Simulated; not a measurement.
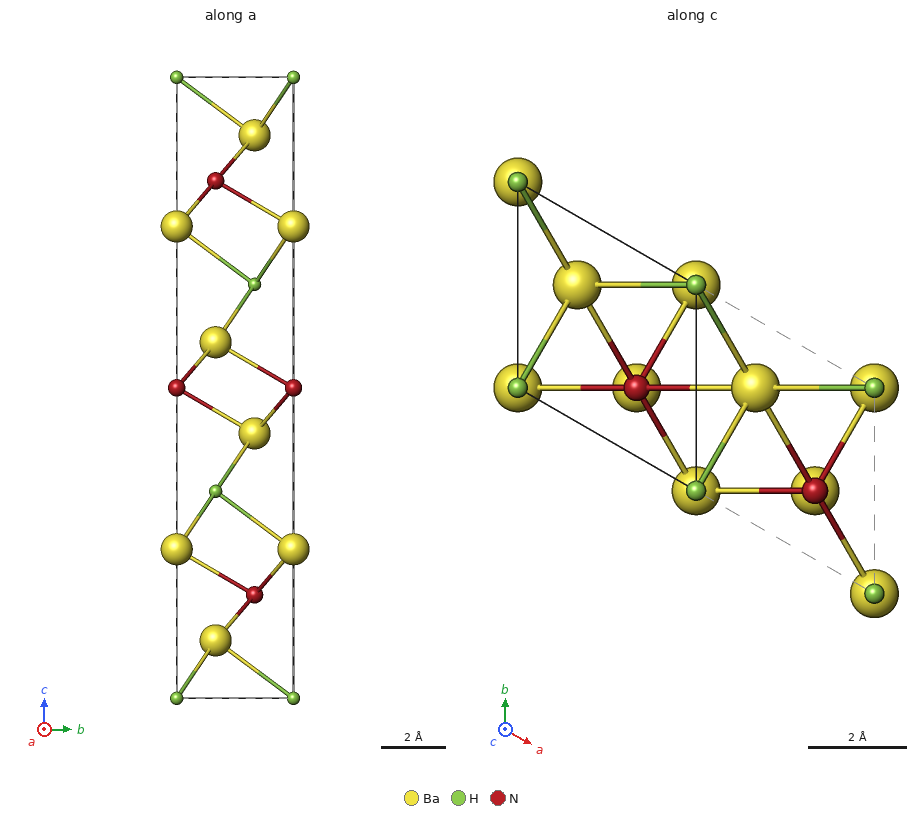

Ball-and-stick drawing of the structure, looking along the a axis and along the c axis. One conventional unit cell is drawn solid; the view covers 2×1×1 cells.

Ba₂HN, space group R-3m (No. 166), a = 4.23 Å, b = 4.23 Å, c = 19.47 Å, α = 90.00°, β = 90.00°, γ = 120.00°.

The numbers come from DFT PBEsol, scalar-relativistic, plane waves, PAW, using plane waves up to 420 eV, k-points about 0.19 Å⁻¹ apart, Gaussian smearing of 0.05 eV, no spin polarisation.

**Metal or not?**

A semiconductor at this level, with a gap of 1.11 eV on the k-mesh (the true edges may lie between mesh points, so the gap can be somewhat smaller).

**What is the pressure at this volume?**

The computed pressure is -3.6 GPa (stretched: it would shrink). The stress isn't hydrostatic: its largest component is 5.1 GPa in size.

Provenance: a measured structure from the Crystallography Open Database. The cell was then strained or its atoms displaced on purpose. A calculation with the program used it as input.

Timing: the PBEsol single point behind this (4 atoms in its input) took 9.7 s of wall time on one thread (processor not recorded). Command: `dft run input.yaml --threads 1 --pin off --max-ram 1228MiB --backend cpu --events-out ev --progress --plain --runs-dir out`. The program was a development build.
